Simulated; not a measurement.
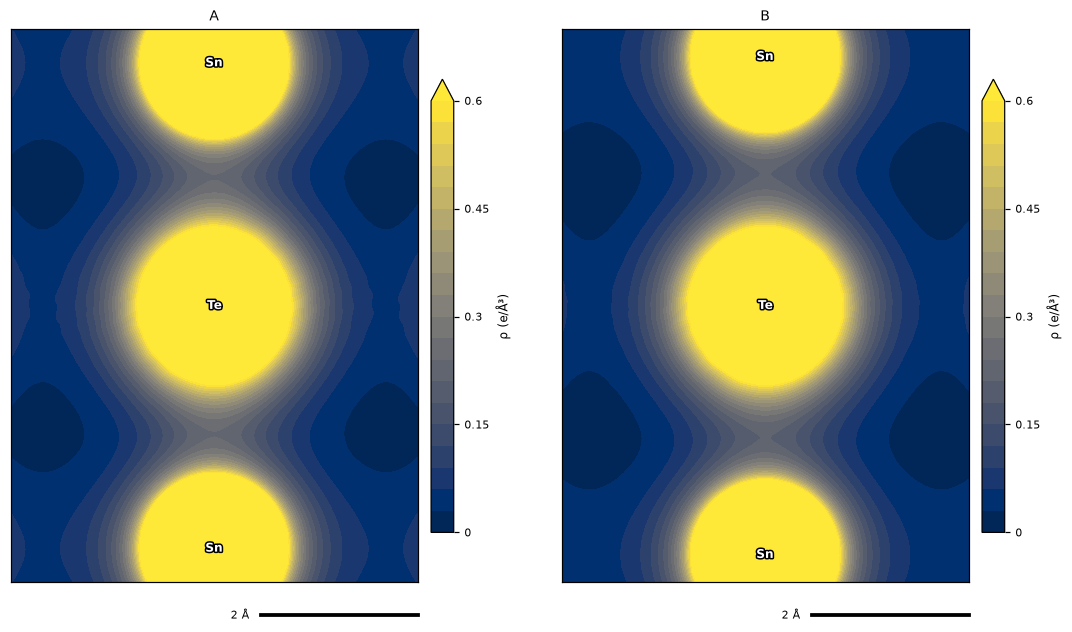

SnTe. The valence pseudo-density of two cells that differ in size, on the (11̄0) plane of each (indices in the axes of the calculation cell), at one length scale and on one colour scale; one has 29.9 and the other 32.3 Å³ an atom.

Space group Fm-3m.

All numbers below come from DFT, r2SCAN, PAW with the program's default frozen-core files, scalar-relativistic; relaxation of cell and atoms.

Q: Which panel shows the smaller cell, and what does the compression change?

A: Panel A is the smaller cell, by 7 % in volume. From the larger cell to the smaller, Sn–Te goes from 3.19 to 3.10 Å, and the density at its midpoint from 0.22 to 0.25 e/Å³; the pressure goes from 0.0 to 4.0 GPa.

Of two timed runs behind this (r2SCAN relaxation), the shorter needed 47 s of wall time and the longer 51 s, on one thread of Intel Xeon Platinum 8488C (Sapphire Rapids). Shared hosts; development build.
